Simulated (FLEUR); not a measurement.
**A series of single points on KCl**

System: KCl (Pm-3m, 2 atoms in the cell).
Method: Kohn-Sham DFT of a periodic cell, PBEsol, all-electron, no spin polarisation (FLEUR MaX-R8.1 (later development tree)).

The 7 runs differ only in the geometry, by an even scaling of the cell at fixed fractional positions. The structure derives from a Materials Project entry.

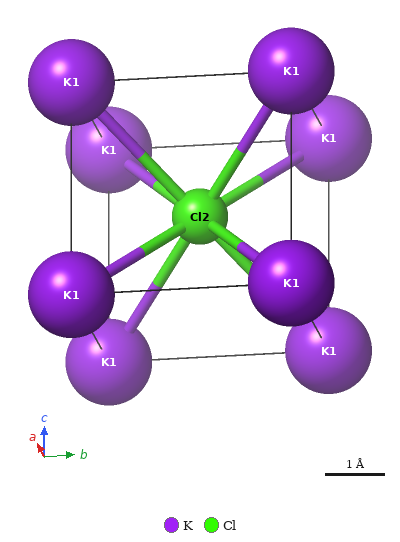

Figure 1. The structure of run 4 (ball-and-stick view of the cell of the calculation, seen at an oblique angle; atoms are numbered from 1 in the order of the input). An atom can appear more than once, as a periodic image.

### Input of run 4
```
<?xml version="1.0" encoding="UTF-8" standalone="no"?>
<fleurInput fleurInputVersion="0.39">
   <comment>
      KCl                                                                                                 
   </comment>
   <calculationSetup>
      <cutoffs Kmax="4.1" Gmax="12.7" GmaxXC="12.7" numbands="0"/>
      <scfLoop itmax="60" minDistance="0.00001" maxIterBroyd="15" imix="Anderson" alpha="0.05" precondParam="0.0" spinf="2.0" sdNocoIR="T"/>
      <coreElectrons ctail="T" frcor="F" kcrel="0" coretail_lmax="0"/>
      <xcFunctional name="PBEs" relativisticCorrections="F"/>
      <magnetism jspins="1"/>
      <soc l_soc="F" theta="0.0" phi="0.0" spav="F"/>
      <expertModes spex="0" secvar="F"/>
      <geometryOptimization l_f="F" forcealpha="1.0" forcemix="BFGS" epsdisp="0.00001" epsforce="0.00001"/>
      <ldaU l_linMix="F" mixParam="0.05" spinf="1.0"/>
   </calculationSetup>
   <cell>
      <bzIntegration valenceElectrons="16.0" mode="hist" fermiSmearingEnergy="0.00183747">
         <kPointListSelection listName="default-1"/>
         <!-- k-points included here -->
         <xi:include xmlns:xi="http://www.w3.org/2001/XInclude" href="kpts.xml"> </xi:include>
      </bzIntegration>
      <!-- symmetry operations included here -->
      <xi:include xmlns:xi="http://www.w3.org/2001/XInclude" href="sym.xml"> </xi:include>
      <bulkLattice scale="1.0">
         <bravaisMatrix>
            <row-1>    7.2550289786598210     0.0000000000000000     0.0000000000000000</row-1>
            <row-2>    0.0000000000000000     7.2550289786598210     0.0000000000000000</row-2>
            <row-3>    0.0000000000000000     0.0000000000000000     7.2550289786598210</row-3>
         </bravaisMatrix>
      </bulkLattice>
   </cell>
   <atomSpecies>
      <species name="Potassium (K)" element="K" atomicNumber="19">
         <mtSphere radius="2.66" gridPoints="879" logIncrement="0.014"/>
         <atomicCutoffs lmax="10" lnonsphr="10"/>
         <electronConfig flipSpins="F">
            <coreConfig>(1s1/2) (2s1/2) (2p1/2) (2p3/2)</coreConfig>
            <valenceConfig>(3s1/2) (3p1/2) (3p3/2) (4s1/2)</valenceConfig>
            <stateOccupation state="(4s1/2)" spinUp="0.500000" spinDown="0.500000"/>
         </electronConfig>
         <energyParameters s="4" p="3" d="3" f="4"/>
         <lo type="SCLO" l="0" n="3" eDeriv="0"/>
         <lo type="HELO" l="1" n="4" eDeriv="0"/>
         <lo type="HELO" l="1" n="4" eDeriv="1"/>
         <lo type="SCLO" l="2" n="3" eDeriv="2"/>
         <lo type="SCLO" l="3" n="4" eDeriv="2"/>
      </species>
      <species name="Chlorine (Cl)" element="Cl" atomicNumber="17">
         <mtSphere radius="2.66" gridPoints="879" logIncrement="0.014"/>
         <atomicCutoffs lmax="10" lnonsphr="10"/>
         <electronConfig flipSpins="F">
            <coreConfig>(1s1/2) (2s1/2) (2p1/2) (2p3/2)</coreConfig>
            <valenceConfig>(3s1/2) (3p1/2) (3p3/2)</valenceConfig>
            <stateOccupation state="(3p1/2)" spinUp="0.833333" spinDown="0.833333"/>
            <stateOccupation state="(3p3/2)" spinUp="1.666667" spinDown="1.666667"/>
         </electronConfig>
         <energyParameters s="3" p="3" d="3" f="4"/>
         <lo type="SCLO" l="0" n="3" eDeriv="2"/>
         <lo type="SCLO" l="1" n="3" eDeriv="2"/>
         <lo type="SCLO" l="2" n="3" eDeriv="2"/>
         <lo type="SCLO" l="3" n="4" eDeriv="2"/>
      </species>
   </atomSpecies>
   <atomGroups>
      <atomGroup species="Potassium (K)">
         <relPos label="                   1">.0000000000 .0000000000 .0000000000</relPos>
         <force calculate="T" relaxXYZ="TTT"/>
      </atomGroup>
      <atomGroup species="Chlorine (Cl)">
         <relPos label="                   2">1.000/2.000 1.000/2.000 1.000/2.000</relPos>
         <force calculate="T" relaxXYZ="TTT"/>
      </atomGroup>
   </atomGroups>
   <output dos="F" band="F" slice="F">
      <checks vchk="F" cdinf="F"/>
      <bandDOS minEnergy="-.5*Htr" maxEnergy="0.5*Htr" sigma="0.015" storeEVData="T"/>
      <vacuumDOS vacdos="F" integ="F" star="F" nstars="0" locx1="0.0" locy1="0.0" locx2="0.0" locy2="0.0" nstm="0" tworkf="0.0"/>
      <unfoldingBand unfoldBand="F" supercellX="1" supercellY="1" supercellZ="1"/>
      <plotting iplot="0" polar="F">
         <plot TwoD="T" vec1="  1.0  0.0  0.0" vec2="  0.0  1.0  0.0" vec3="  0.0  0.0  1.0" zero="  0.0  0.0  0.0" file="plot"/>
      </plotting>
      <chargeDensitySlicing numkpt="0" minEigenval="0.0" maxEigenval="0.0" nnne="0" pallst="F"/>
      <specialOutput eonly="F"/>
      <moessbauerParams electricFieldGradient="T" isomerShift="T" coreHyperfine="T" valenceHyperfine="T"/>
      <magneticCircularDichroism mcd="F" energyLo="-10.0" energyUp="0.0"/>
   </output>
  <!-- We include the file relax.xml here to enable relaxations (see documentation) -->
  <xi:include xmlns:xi="http://www.w3.org/2001/XInclude" href="relax.xml"> <xi:fallback/> </xi:include>
</fleurInput>
```

Command:
```bash
inpgen -f crystal.txt -profile fastHighL; fleur_MPI
```

Run 6 has the same physical settings and fractional positions; its lattice vectors (Å) are:
```
   3.889718    0.000000    0.000000
   0.000000    3.889718    0.000000
   0.000000    0.000000    3.889718
```

### Results, with one run withheld

| run | volume per atom (Å³) | free energy per atom, from the lowest run given (meV) | gap on the mesh (eV) |
| --- | --- | --- | --- |
| 1 | 26.596 | 0.00 | 4.90 |
| 2 | 27.162 | 2.07 | 4.81 |
| 3 | 27.728 | 5.47 | 4.73 |
| 4 | 28.294 | 10.02 | 4.65 |
| 5 | 28.860 | 15.61 | 4.57 |
| 6 | 29.426 | ? | ? |
| 7 | 29.991 | 29.36 | 4.43 |

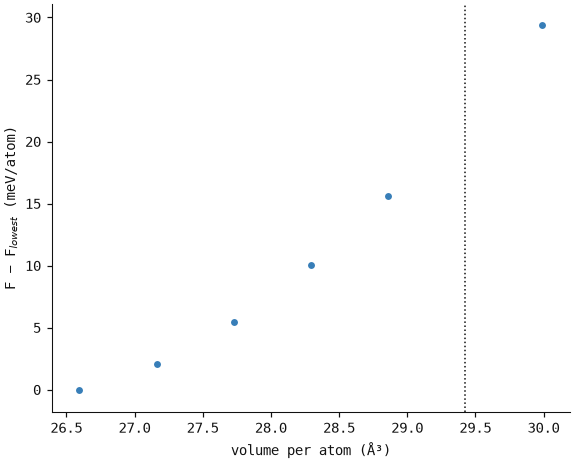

Figure 2. Free energy per atom of the runs given; the dotted line marks run 6.

Estimate the energy of run 6 from the others.

A cubic polynomial in V^(−2/3) (the Birch–Murnaghan form), fitted to the 6 runs given, misses them by under 0.01 meV per atom. With x = V^(−2/3) − 0.10827 Å⁻², it reads F = 8.0878 − 3213.2 x + 2.9134e+05 x² + 1.1359e+06 x³ (meV per atom). At run 6 it gives 22.09 meV per atom, and the run itself gives 22.09. The fit has no minimum inside this range. The gap on the mesh goes, without turning, from 4.90 eV in run 1 to 4.43 eV in run 7; run 6 has 4.50 eV. These are gaps of this functional on this mesh, which can miss the band edges; they aren't the measured gap.

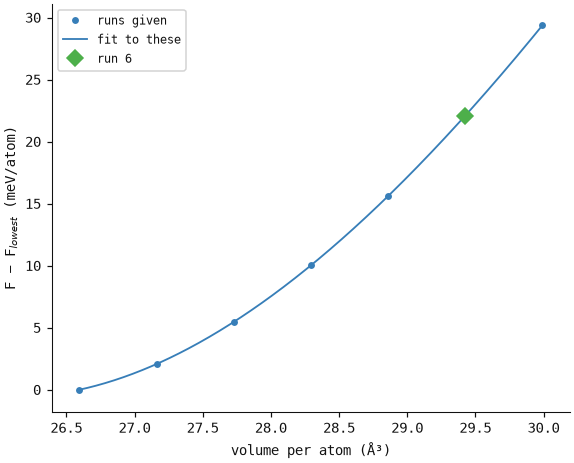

Figure 3. The fit and the withheld run.

### Output (run 6)
```
Welcome to FLEUR        (www.flapw.de)
      MaX-Release 8.1          (www.max-centre.eu)

 ========== k-point set info ==========
 Selected k-point list: default-1
 k-point list type: mesh
 7 x 7 x 7
 Number of k points: 20

 ------------Calculation Setup---------------------------
 Number of MPI-tasks      :            1
 Number of PE/node        :            1
 Number of OMP-threads    :            1
 Most efficient MPI parallelization for:
           1           2           4           5          10          20
 Additional eigenvalue parallelization possible
 Number of basis functions:          544
 Approximate size of matrices (H+S) per k-point:         0.004 GB
 --------------------------------------------------------

 Iteration:     1   Distance:       4.45657989 me/bohr^3

 Iteration:     2   Distance:       3.92858460 me/bohr^3

 Iteration:     3   Distance:       1.58991321 me/bohr^3

 Iteration:     4   Distance:       1.04229908 me/bohr^3

 Iteration:     5   Distance:       0.36862235 me/bohr^3

 Iteration:     6   Distance:       0.16451757 me/bohr^3

 Iteration:     7   Distance:       0.07465854 me/bohr^3

 Iteration:     8   Distance:       0.01398435 me/bohr^3

 Iteration:     9   Distance:       0.00920133 me/bohr^3

 Iteration:    10   Distance:       0.00072267 me/bohr^3

 Iteration:    11   Distance:       0.00104754 me/bohr^3

 Iteration:    12   Distance:       0.00009242 me/bohr^3

 Iteration:    13   Distance:       0.00002366 me/bohr^3

 Iteration:    14   Distance:       0.00001460 me/bohr^3

 Iteration:    15   Distance:       0.00000084 me/bohr^3

 ********************************************************************
 Run finished successfully
 Stop message:
   all done
 ********************************************************************
```

Wall-clock times with 2 atoms in the input: PBEsol single point, 37 s; PBEsol equation of state (6 runs), 33 to 41 s each. They ran on one thread of Intel Xeon Platinum 8375C (Ice Lake). This isn't a like-for-like benchmark. The hosts were shared with other jobs, which can slow a run.
